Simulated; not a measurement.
**A point defect in LiNbO2: densities and their changes**

Supercell: a = 5.84 Å, b = 5.84 Å, c = 10.46 Å, α = 90.00°, β = 90.00°, γ = 120.00°.

Computed with an electronic-structure code, DFT PBE, scalar-relativistic, plane waves, PAW.

Core electrons are frozen (PAW), so the maps are meaningful between the atoms, not at the nuclei.

### 1. The defect

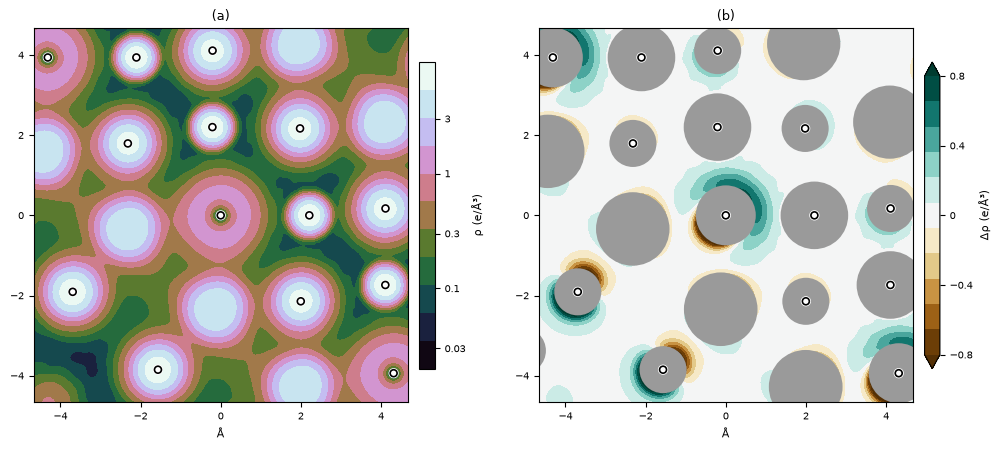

A point defect in LiNbO2, in a 32-site supercell (relaxed): (a) valence pseudo-density and (b) its difference from the perfect crystal, on a plane through the defect site (centre) and two of its neighbours; periodic copies of the defect may show near the edges. Circles mark nuclei; grey discs cover the cores in (b).

Host space group P6_3/mmc; k mesh 3×3×1, Gaussian smearing of 0.05 eV; spin-polarised. Periodic copies of the defect are only 5.8 Å apart, so its states may overlap. The defect started at one place with small seeded moments; other sites and spin states weren't tried.

Q: Which defect is it: a lithium vacancy, S on an oxygen site or interstitial Li?

A: S on an oxygen site: the site holds an atom whose density differs from that of its host twins. Counted by group, the number of valence electrons is unchanged (the map also holds the semicore shells that the PAW files keep).

### 2. States near the Fermi level

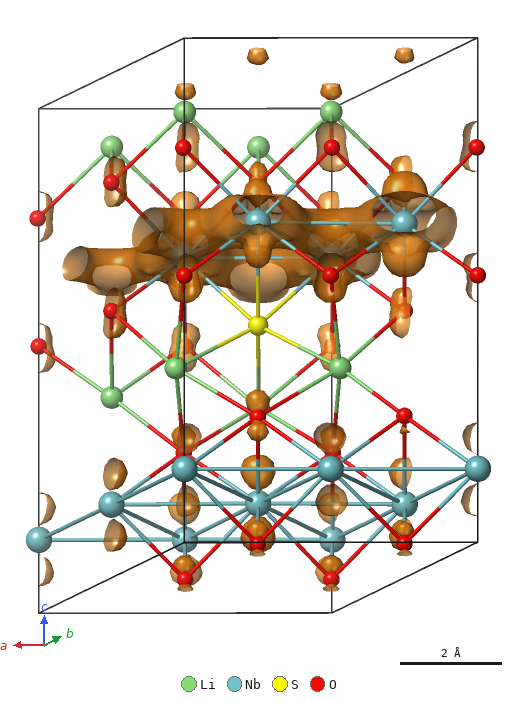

S on an oxygen site in LiNbO2 (32-site supercell, relaxed). Density of the Kohn–Sham states between −1.41 and −0.80 eV from the Fermi level (set midway between the highest filled and lowest empty level), scaled to one electron: orange surface at 0.015 1/Å³, in the supercell (defect at the centre) seen at an oblique angle.

Q: Is this a localised defect state, and where does it sit?

A: The state is spread like a band state of the host: about 20 % of it stands above the even share that like atoms far from the site hold, and about 40 % lies on the seven atoms within 2.4 Å of the site, out of 32. The largest shares are on one Nb atom 3.7 Å from the site (15 %) and three Nb atoms 2.4 Å from the site (35 % together).
- Shares are sums over atomic cells sized by the Bader volumes.
- Projected on a minimal set of atomic orbitals, a measure other than the cells, its character is Nb 4d (75 %) and O 2p (20 %).
- The window holds 0.9 one-electron states a cell.
- The perfect supercell's gap on this k mesh is 1.6 eV (semilocal functionals narrow gaps, and a coarse mesh can miss the band edges).

### 3. Changing the charge

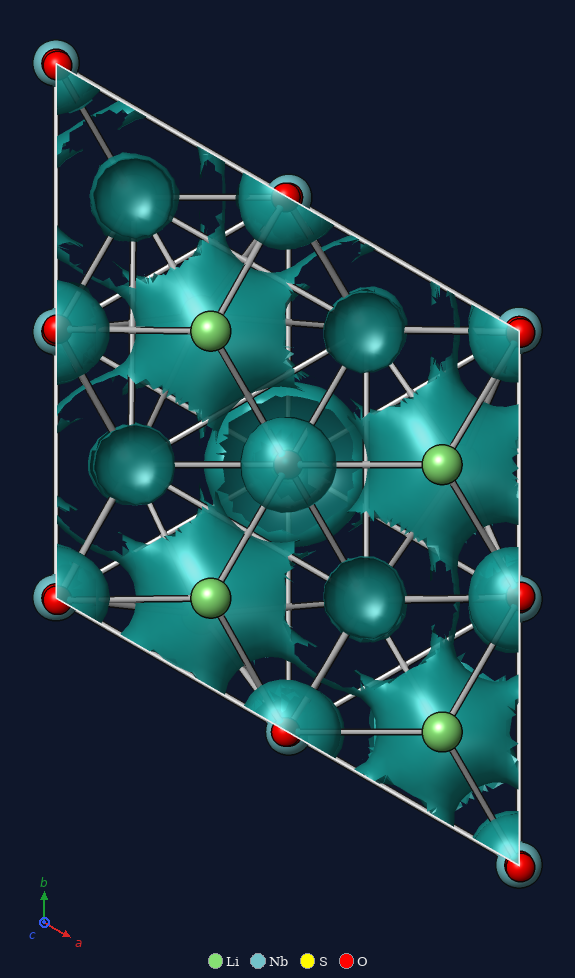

S on an oxygen site in LiNbO2 (32-site supercell, charge +1 at the neutral defect's positions). Change of density from the neutral defect, for each electron removed, positive where density is lost: teal surfaces at +0.006, none at −0.006 1/Å³, in the supercell (defect at the centre) seen along the c axis (the regions close to the nuclei are left out). Cores are masked to 0.8 Å (Li), 1.0 Å (Nb), 0.7 Å (S) and 0.6 Å (O).

Host space group P6_3/mmc; k mesh 3×3×1, Gaussian smearing of 0.05 eV; spin-polarised; the charge is compensated by a uniform background, with no correction for the cell's size. Periodic copies of the defect are only 5.8 Å apart, so its states may overlap. The defect started at one place with small seeded moments; other sites and spin states weren't tried.

Q: Does the defect hold the charge?

A: The map is the change of the whole density, so it holds the host's screening as well as the carrier: under 10 % of it stands above the even share that like atoms far from the site hold, and about 25 % lies on the seven atoms within 2.4 Å of the site, out of 32. The largest shares are on two Nb atoms 3.7 Å from the site (10 % together), the S atom at the site (under 10 %), three Nb atoms 2.4 Å from the site (15 % together) and three Nb atoms 4.7 Å from the site (15 % together).
Shares are sums over atomic cells sized by the Bader volumes.
Neither charge state keeps a moment in this calculation; in the one with an odd electron count both spins share partly filled bands, which isn't shown to be the ground state.
The charged cell has no gap at its Fermi level and the moment changes by less than the charge: the charge is exchanged largely with partly filled bands or levels, so in this small cell it isn't a clean charge state of the defect, whatever the isolated defect does.

Cost: 5 timed runs behind this (inputs of 32 atoms) needed 2 s to 1.8 min of wall time each (median 1.8 min), on 4 threads of Arm Neoverse V1. Launch command: `dft run input.yaml --threads 4 --pin off --max-ram 10240MiB --backend cpu --events-out ev --progress --plain --runs-dir out`. The machines were shared, so the times are rough. The program was a development build.
